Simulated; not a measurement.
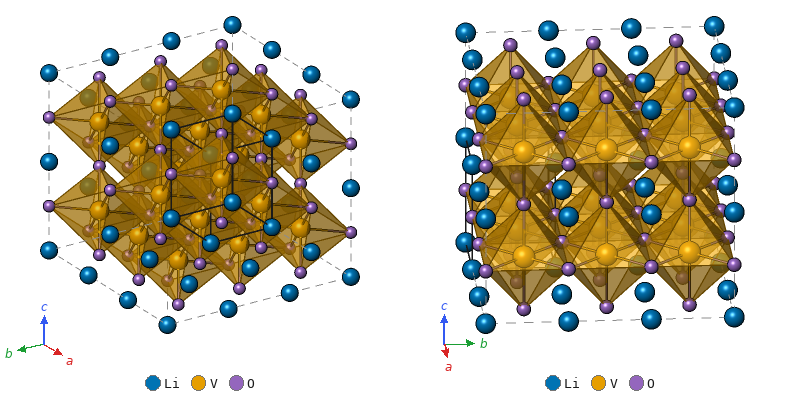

Polyhedra are drawn about V (bonds: O–V below 2.3 Å); other atoms are plain spheres. Two views of the same piece.

LiVO2 (space group P4/mmm, No. 123). Coordinates: the end point of a relaxation with the program, DFT PBEsol, scalar-relativistic, plane waves, PAW.

Sharing among the drawn polyhedra:

```json
{"site": "V", "polyhedron": "VO6 octahedron", "corner-sharing neighbours": "6", "edge-sharing": "4", "face-sharing": "0", "bond (Å)": "1.92–2.04"}
```

They form a three-dimensional framework of corner- and edge-sharing octahedra.

The PBEsol cell relaxation behind this (4 atoms in its input) took 2.4 min of wall time on one thread (processor not recorded). The program was a development build.
